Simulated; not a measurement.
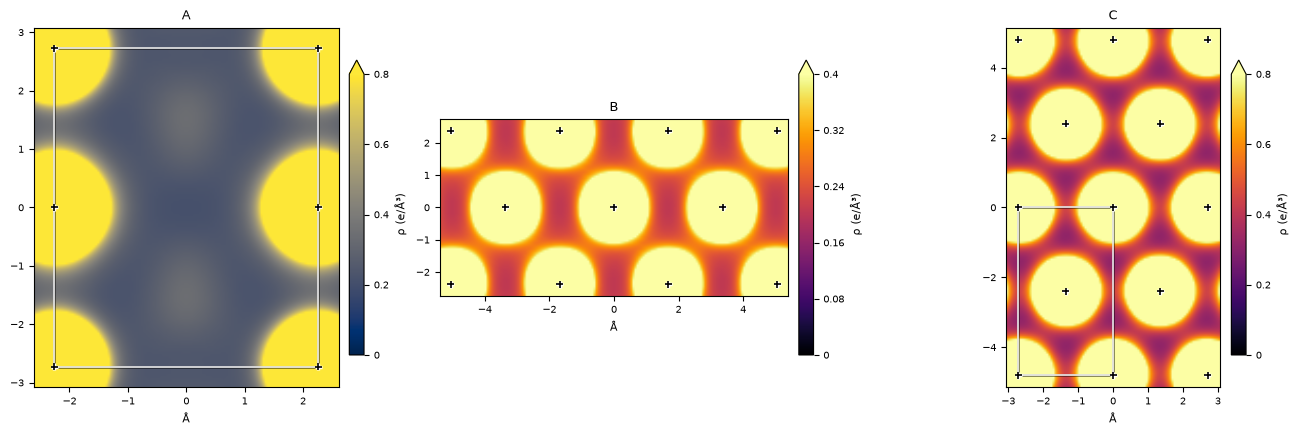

The valence electron density of 3 systems, each on a plane through atoms (crosses mark nuclei in the plane).

Level of theory: DFT, PBEsol, PAW with the program's default frozen-core files, scalar-relativistic.

System 1: NbRu, the (100) plane of the conventional cell. Space group R-3m; changed on purpose from its base cell (equal xy, yz and zx shear strains of -1 %, PAW files); computed pressure about −10 GPa in this cell; computed without spin polarisation.

```cif
data_structure
_symmetry_space_group_name_H-M 'P 1'
_symmetry_Int_Tables_number 1
_cell_length_a 4.5254
_cell_length_b 4.5254
_cell_length_c 5.4597
_cell_angle_alpha 90.000
_cell_angle_beta 90.000
_cell_angle_gamma 120.000
_cell_volume 96.83
loop_
_atom_site_label
_atom_site_type_symbol
_atom_site_fract_x
_atom_site_fract_y
_atom_site_fract_z
_atom_site_occupancy
Nb1 Nb 0.00000 0.00000 0.00000 1
Nb2 Nb 0.66667 0.33333 0.33333 1
Nb3 Nb 0.33333 0.66667 0.66667 1
Ru1 Ru 0.33333 0.66667 0.16667 1
Ru2 Ru 0.00000 0.00000 0.50000 1
Ru3 Ru 0.66667 0.33333 0.83333 1
```

System 2: Ta, the (011̄) plane of the conventional cell. Space group Im-3m; computed pressure about −14 GPa in this cell; computed without spin polarisation.

```
CELL_PARAMETERS angstrom
3.36733 0.00000 0.00000
0.00000 3.36733 0.00000
0.00000 0.00000 3.36733
ATOMIC_POSITIONS crystal
Ta 0.00000 0.00000 0.00000
Ta 0.50000 0.50000 0.50000
```

System 3: Ir, the (101̄) plane of the conventional cell. Space group I4/mmm; changed on purpose from its base cell (zz strain of +3 %, PAW files); computed pressure about −13 GPa in this cell; computed without spin polarisation.

```
Ir
1.0
     1.91970   -1.91970    0.00000
     1.91970    1.91970    0.00000
     0.00000    0.00000    3.95458
Ir
2
Direct
  0.00000 0.00000 0.00000
  0.50000 0.50000 0.50000
```

Question: Match each panel to its system.

Answer: Panel A is system 1, NbRu: the plane holds Nb and Ru. Nb–Ru (2.73 Å): ρ at the midpoint is about 0.36 e/Å³. Panel B is system 2, Ta: the plane holds Ta. Ta–Ta (2.92 Å): ρ is about 0.29 e/Å³ halfway. Panel C is system 3, Ir: the plane holds Ir. Ir–Ir (2.71 Å): ρ is about 0.44 e/Å³ halfway.

Timing: 3 timed runs behind this took 5.2 to 8 s of wall time each, on one thread of Arm Neoverse V1 or Intel Xeon Platinum 8488C (Sapphire Rapids). Launch command: `dft run input.yaml --threads 1 --pin off --max-ram 3072MiB --backend cpu --events-out ev --progress --plain --runs-dir out`. The hosts were shared, and the program was a development build.
